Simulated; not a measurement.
## AlN: single-point calculation

AlN (P6₃mc, 4 atoms in the cell), computed with DFT, PBE, plane waves, PAW, no spin polarisation.

The structure derives from an entry of the Crystallography Open Database. Some settings of this run were made unusual or wrong on purpose.

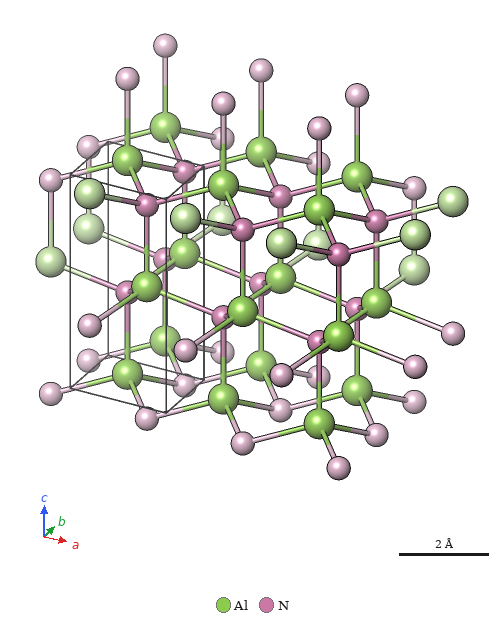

*The input geometry (ball-and-stick view of the cell of the calculation, repeated 3 × 2 × 1, seen slightly off an axis; neighbours outside the cell are drawn fainter). An atom can appear more than once, as a periodic image.*

## Input file
```yaml
crystal:
  lattice:
    - [3.110760628991, 2.886530607699e-11, -1.943410764351e-34]
    - [-1.555380314521, 2.693997729785, 1.470384816835e-34]
    - [-3.109704948328e-34, 9.213940587639e-35, 4.978770614441]
  atoms:
    - { symbol: Al, position: [0.3333333333333, 0.6666666666667, 0.001570899492244] }
    - { symbol: Al, position: [0.6666666666667, 0.3333333333333, 0.5015708994922] }
    - { symbol: "N", position: [0.3333333333333, 0.6666666666667, 0.3834291005078] }
    - { symbol: "N", position: [0.6666666666667, 0.3333333333333, 0.8834291005078] }
basis:
  ecutwfc: 420
  ecutrho_ratio: 4
kpoints:
  mp_grid: { grid: [8, 7, 7] }
hamiltonian:
  xc: pbe
scf:
  occupations: { method: gaussian, width: 0.05 }
  max_iter: 100
output:
  forces: true
  stress: true
```

Machine: 4 threads of Arm Neoverse V2, 24 GiB of memory available, shared host.

Launch command:
```bash
dft run input.yaml --threads 4 --pin off --max-ram 8192MiB --backend cpu --events-out ev --progress --plain --runs-dir out
```

## What the program printed
```
Warning: crystal.symmetry: narrowed to the stabiliser of the k-point mesh — unitary ops 12 → 2; excluded 10 operations that carry a point of the 8×7×7 mesh (shift [0, 0, 0]) off the mesh (the run samples exactly the mesh kpoints.mp_grid names, as under crystal.symmetry.detect: false, and its converged state has the mesh's symmetry, not the crystal's; ε∞, the Born charges and the force constants of a linear response (`dielectric:` by the response, `phonons.method: dfpt`) are averaged over those of the crystal's operations that the state keeps within a tolerance, where `mesh_tensors`, `unaveraged_element` or `gamma_mean_max_change_ev_ang2` stands beside them; a row that `dielectric.field_direction` solves alone is averaged likewise, with nothing beside; a Γ-centred mesh of equal divisions is mapped onto itself by every operation and keeps the whole group, as does a half-shifted one under kpoints.further_shifts: images)
Engine: dft, aarch64-unknown-linux-gnu
Pseudopotentials: kind: paw
Pseudopotential: Al, paw, valence charge 3, recommended cutoff 420 eV (normal), Al.paw
Pseudopotential: N, paw, valence charge 5, recommended cutoff 420 eV (normal), N.paw
Functional definition: PBE
  parameter kappa = 0.804
  parameter beta = 0.06672455060314922
  exchange = pbe_x(kappa = kappa, mu = beta*pi^2/3)
  correlation = pbe_c(beta = beta)
Crystal: 4 atoms, lattice volume = 41.724 Å³
Basis set: ecut = 420 eV, 809 PW (Γ), exchange–correlation on 48×48×72 points (8 copies of the dense FFT grid, shifted against one another)
Bands: 12, of which v1, the nominal top of the filled ones, is band 8 counted from 1 (7 counted from 0)
Symmetry: 2 space group operations
k-points: 116 of 392 (time reversal used)
Non-local potential: Al, projectors of the file, l = 0: 2, l = 1: 2, l = 2: 1
Non-local potential: N, projectors of the file, l = 0: 2, l = 1: 2, l = 2: 1
PAW form: soft (Blöchl's): semilocal exchange-correlation on the pseudo side does not see the compensation charge
PAW one-centre angular grid: Al, 110 points (default); XC on 64 Gauss nodes
PAW one-centre angular grid: N, 110 points (default); XC on 64 Gauss nodes
Initial density: superposition of atomic densities (neutral atoms: chi_scale 0, normalization atom), corrected by the library's trained network
Initial wavefunctions: pseudopotential atomic-orbital guess
Functional: x = pbe(κ = 0.804, μ = 0.2195149727645171), c = pbe(β = 0.06672455060314922)
SCF iter   1: F=—  HF=-1848.496792 eV  |F-HF|=—  |Δ(HF+E_count)|=         —  Δρ=8.35e-4  dr2=1.43e-4  ethr=1.77e-3  ⟨swp⟩=5.5  Hψ=9052  notcnv=0
preconditioner: auto → none  [insulator: Δε(μ)=4.198 eV  Ē_g=13.142 eV  σ=0.050 eV  W_gap=1.00  n_scr=2 (ndim 8)  ℏωp=23.0 eV  f_vac=0.000  D(μ)=0.00/eV (n_scr^D=0)  ε∞_Penn≈4.1]
SCF iter   2: F=—  HF=-1848.497107 eV  |F-HF|=—  |Δ(HF+E_count)|=   3.15e-4  Δρ=4.00e-4  dr2=2.09e-5  ethr=8.92e-7  ⟨swp⟩=2.4  Hψ=3157  notcnv=0
SCF iter   3: F=—  HF=-1848.497051 eV  |F-HF|=—  |Δ(HF+E_count)|=   5.61e-5  Δρ=6.86e-5  dr2=7.31e-7  ethr=1.31e-7  ⟨swp⟩=2.3  Hψ=2303  notcnv=0
iter 4 did not close the SCF: its close was put off for the readings that it lacked (scf_convergence_deferred on its scf_iter line)
SCF iter   4: F=-1848.497053 eV  HF=-1848.497053 eV  |F-HF|=9.15e-9  |Δ(HF+E_count)|=   2.32e-6  Δρ=8.58e-6  dr2=1.31e-8  ethr=4.57e-9  ⟨swp⟩=2.0  Hψ=2275  notcnv=0
iter 5 did not close the SCF: its close was put off for the readings that it lacked (scf_convergence_deferred on its scf_iter line)
SCF iter   5: F=-1848.497053 eV  HF=-1848.497053 eV  |F-HF|=2.58e-10  |Δ(HF+E_count)|=   1.09e-8  Δρ=1.36e-6  dr2=4.08e-10  ethr=8.17e-11  ⟨swp⟩=2.5  Hψ=2348  notcnv=0
SCF iter   6: F=-1848.497053 eV  HF=-1848.497053 eV  |F-HF|=5.46e-12  |Δ(HF+E_count)|=  1.24e-10  Δρ=1.73e-7  dr2=5.89e-12  ethr=2.55e-12  ⟨swp⟩=1.0  Hψ=3935  notcnv=0
SCF 1 converged in 6 iterations: F = -1848.497053 eV  dr2 = 5.89e-12
  greatest PAW one-centre occupation: 0.788 electrons in one spin orbital (limit 2), on the N atom at site 3 (counted from 0), in its partial waves of l = 0
```

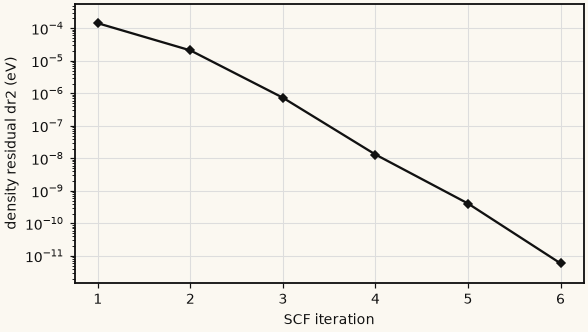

*Convergence of the self-consistent field: density residual dr2 against the SCF iteration.*

The residual falls at every step.

```
SCF converged after 6 iterations
Free energy (F): -1848.497053 eV
Harris-Foulkes:  -1848.497053 eV  (|F-HF|=5.46e-12)
Internal energy: -1848.497053 eV  (E = F + TS)
E sigma→0 (E₀):  -1848.497053 eV
Fermi energy:    9.269791 eV
--- Per-component energies (eV) ---
  E_band       = 30.636875
  E_kinetic    = 319.115773
  E_local      = -447.907221  (includes V_loc(G=0)·N_el)
  E_nonlocal   = 110.872926
  E_hartree    = 155.582560
  E_xc         = -203.773722
  E_vxc        = -216.057423  (∫ρ·V_xc dr)
  E_paw        = -1190.345324  (= ΣΔE_a)
  E_vpaw       = -46.552488  (= ΣTr[D̂ρ^β])
  E_aug_tail   = 0.000194  (compensation charges beyond the density's cutoff)
  E_ewald      = -592.042238
  E_smearing   = -0.000000  (= −TS)
  E_closure    = 0.000000  (closes the sum)
  Σ components = -1848.497053   (vs F -1848.497053, Δ=0.00e0)
--- Forces (eV/Å), atoms counted from 1 ---
  atom   1  Al     0.00012046     0.00001087    -0.00702477
  atom   2  Al    -0.00012046    -0.00001087    -0.00702477
  atom   3  N      0.00019046     0.00002848     0.00700268
  atom   4  N     -0.00019046    -0.00002848     0.00700268
  max |Σ_I F_I| component: 4.42e-5 eV/Å
--- Stress (GPa, compression-positive) ---
        4.024711      -0.001719       0.000000
       -0.001719       4.023436       0.000000
        0.000000       0.000000       4.176594
  P = ⅓ Tr σ = 4.0749 GPa (40.749 kbar)
```

## Outcome

```csv
quantity,value
outcome,converged
space group (tolerance 0.01 Å),P6₃mc (186)
electrons treated,16
free energy,−1848.4971 eV
Fermi energy,9.270 eV
pressure,4.07 GPa
largest force (length of the vector),0.007 eV/Å
wall time,1.3 s (CPU time 4.7 s)
peak memory,0.39 GiB
```

## Remarks

The input was spoiled on purpose: a mesh that breaks the symmetry (`kpoints.mp_grid.grid`). It hardly changed the energy here: the run converged to that of the sound run within 1 meV per atom. The program warns: the k-point mesh lowers the symmetry that the run can use.
